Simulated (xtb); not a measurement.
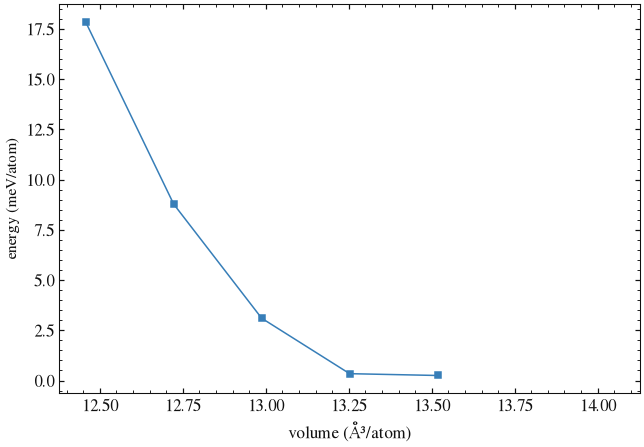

The plot gives the computed energy against volume for AgO, space group P2_1/c (No. 14).

Starting cell:
```
CELL_PARAMETERS angstrom
5.85170 0.00000 0.00000
0.00000 3.46740 0.00000
-1.66388 0.00000 5.22528
ATOMIC_POSITIONS crystal
Ag 0.50000 0.50000 0.00000
Ag 0.50000 0.00000 0.50000
Ag 0.00000 0.50000 0.50000
Ag 0.00000 0.00000 0.00000
O 0.29490 0.15300 0.71870
O 0.70510 0.65300 0.78130
O 0.70510 0.84700 0.28130
O 0.29490 0.34700 0.21870
```

How it was computed, with xtb 6.7.1: interatomic potential or force field; energies at scaled volumes of the given cell, shape and fractions fixed, counted from the fit's minimum, third-order Birch-Murnaghan fit.

- method: GFN-FF
- potentials: GFN FF

The points at volume 13.78 Å³/atom and 14.05 Å³/atom are left out of the plot. What values does the calculation give there?

```tsv
volume (Å³/atom)	energy (meV/atom)
13.78	2.43
14.05	6.60
```

Keep in mind: periodic GFN-FF energy per atom depends on the supercell; the atomic fractions, and in a volume scan the shape, are frozen while scaling, which makes layered, chain and framework solids too stiff.

Cost: the xtb run behind this took 0.34 s on one thread of Arm Neoverse V1. The command was `xtb POSCAR --gfnff --grad`. The host was shared, so the time is rough.
